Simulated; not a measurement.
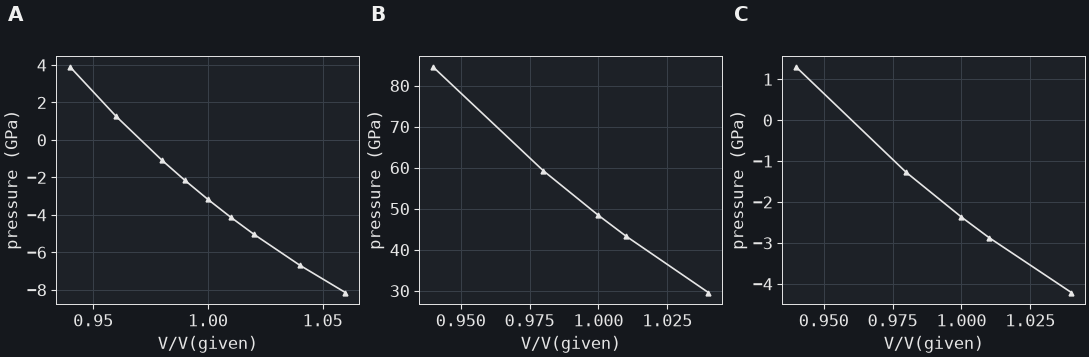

Each panel shows the pressure against V/V(given) for one of these solids: SrGaSiH, P3m1 (No. 156), 19.0 Å³/atom; TaN, P6_3/mmc (No. 194), 9.9 Å³/atom; TiGa₃, I4/mmm (No. 139), 15.7 Å³/atom.

How it was computed, with an electronic-structure code: periodic Kohn-Sham DFT of a crystal at fixed atoms, scaled to the stated factor times the given cell; pressure positive in compression. Level: PBEsol.

> Which panel belongs to which solid?

A is TiGa₃ (pressure from −8.2 GPa to 3.9 GPa); B is TaN (pressure from 29.6 GPa to 84.5 GPa); C is SrGaSiH (pressure from −4.214 GPa to 1.297 GPa).

For SrGaSiH, limits of the calculation: small gap, it may come from the mesh; the atomic fractions, and in a volume scan the shape, are frozen while scaling, which makes layered, chain and framework solids too stiff.

For TaN, limits of the calculation: PAW files made with PBE; field gradient without spin-orbit coupling on heavy atoms; no gap: field gradients move with the k mesh; no spin-orbit coupling on heavy atoms; the volumes run don't bracket the minimum of the energy, so any equilibrium value is extrapolated; the atomic fractions, and in a volume scan the shape, are frozen while scaling, which makes layered, chain and framework solids too stiff.

For TiGa₃, limits of the calculation: PAW files made with PBE; no gap: field gradients move with the k mesh; the atomic fractions, and in a volume scan the shape, are frozen while scaling, which makes layered, chain and framework solids too stiff.

Timing: 19 timed runs behind this (inputs of 4 atoms) took 2.4 to 51 s of wall time each (median 8.3 s), on one thread of various AMD EPYC and Intel Xeon processors. Launch command: `dft run input.yaml --threads 1 --pin off --max-ram 4096MiB --backend cpu --events-out ev --progress --plain --runs-dir out`. The hosts were shared with other jobs. The program was a development build.
